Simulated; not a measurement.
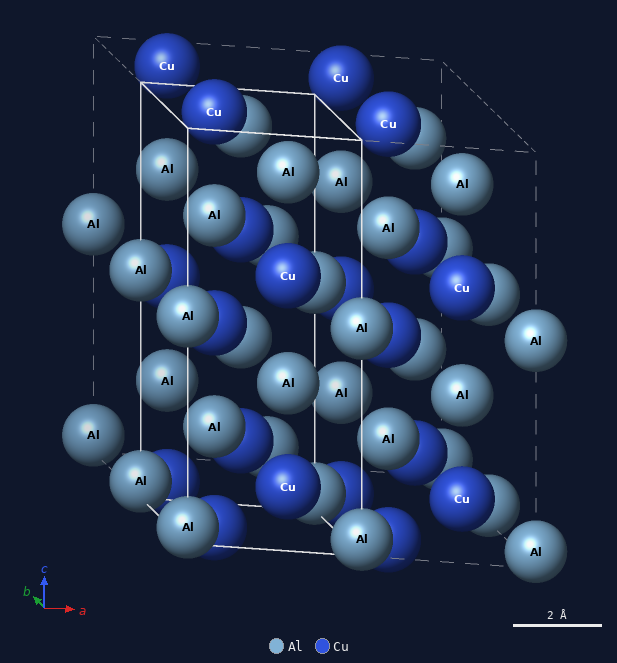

Spheres-only representation of a periodic structure, projected slightly off an axis. A 2×2×1 array of cells is drawn; the conventional unit cell has the solid edges.

Al₃Cu₂, space group P3m1 (No. 156), a = 4.10 Å, b = 4.10 Å, c = 9.81 Å, α = 90.00°, β = 90.00°, γ = 120.00°.

Results below were computed with DFT PBEsol, scalar-relativistic, plane waves, PAW; the settings were a basis cut at 420 eV, k-points about 0.14 Å⁻¹ apart, Gaussian smearing of 0.15 eV, no spin polarisation.

> Predict the gap.

No gap: in this calculation bands cross the Fermi level.

> What is the pressure at this volume?

The computed pressure is 2.1 GPa (compressed: it would expand). The stress isn't hydrostatic: its largest component is 4.4 GPa in size.

The cell started as a structure listed in the Materials Project. The crystal was then opened or pressed together across a cut. It went into a calculation with the program.

At this level of theory the run's own cell isn't at rest (forces up to 0.8 eV/Å), so its distances can differ from those at equilibrium, the more so the softer the solid.

The PBEsol single point behind this (10 atoms in its input) took 18 s of wall time on 2 threads of Intel Xeon 6975P-C (Granite Rapids), with a peak memory of 0.79 GiB. Command: `dft run input.yaml --threads 2 --pin off --max-ram 5120MiB --backend cpu --events-out ev --progress --plain --runs-dir out`. The host was shared with other jobs. The program was a development build.
